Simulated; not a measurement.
A periodic structure is given below.

```yaml
crystal:
  lattice:
    - [3.16739, 0.00000, 0.00000]
    - [-1.58369, 2.74304, 0.00000]
    - [0.00000, 0.00000, 5.28850]
  atoms:
    - { symbol: Co, position: [0.33333, 0.66667, 0.00714] }
    - { symbol: Co, position: [0.66667, 0.33333, 0.50714] }
    - { symbol: O, position: [0.33333, 0.66667, 0.36786] }
    - { symbol: O, position: [0.66667, 0.33333, 0.86786] }
```

Say what kind of structure these coordinates give.

Answer. The structure is one of CoO. The lattice is primitive hexagonal and the space group P6_3mc (No. 186). Its structure type: wurtzite. One cell contains 2 Co, 2 O, 4 atoms in all. The neighbours of Co are four O in a tetrahedral arrangement at 1.91 to 1.97 Å. O bonds to four Co in a tetrahedral arrangement at 1.91 to 1.97 Å. The bonds build a three-dimensional framework.

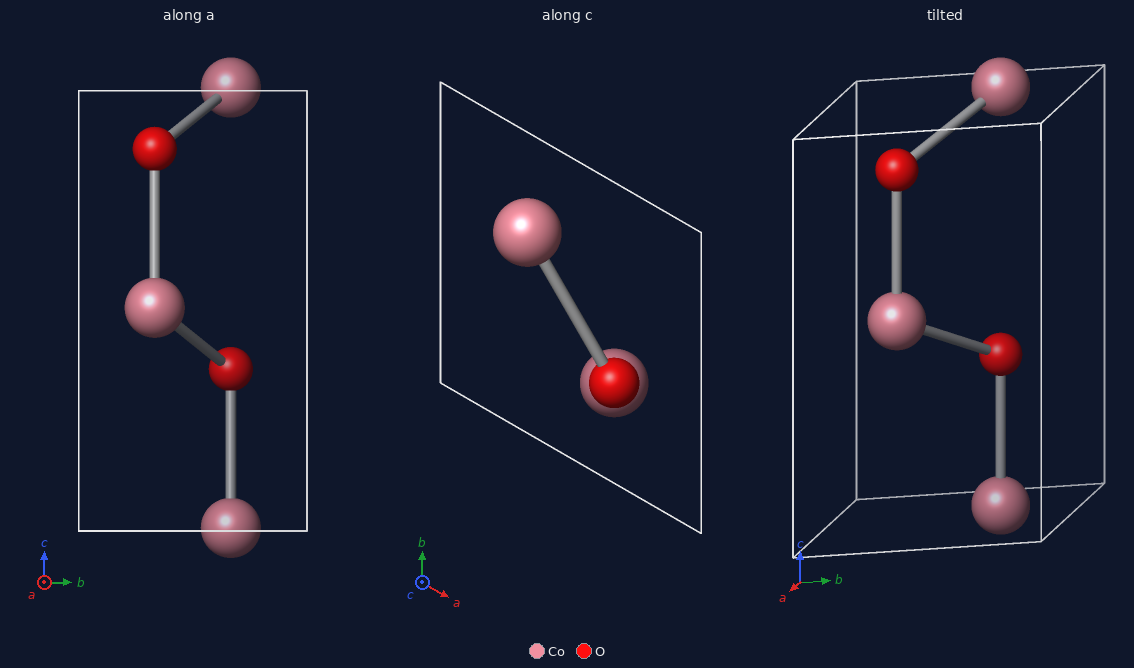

An orthographic ball-and-stick view of the structure, along the a axis, along the c axis and slightly off an axis. The parallelepiped is the conventional unit cell.

It goes back to a structure listed in the Materials Project. Earlier steps of the study, as a rule a relaxation of our own, may have changed the cell and positions, so they can lie some per cent off the listed ones. It was run through an electronic-structure code as a DFT input.
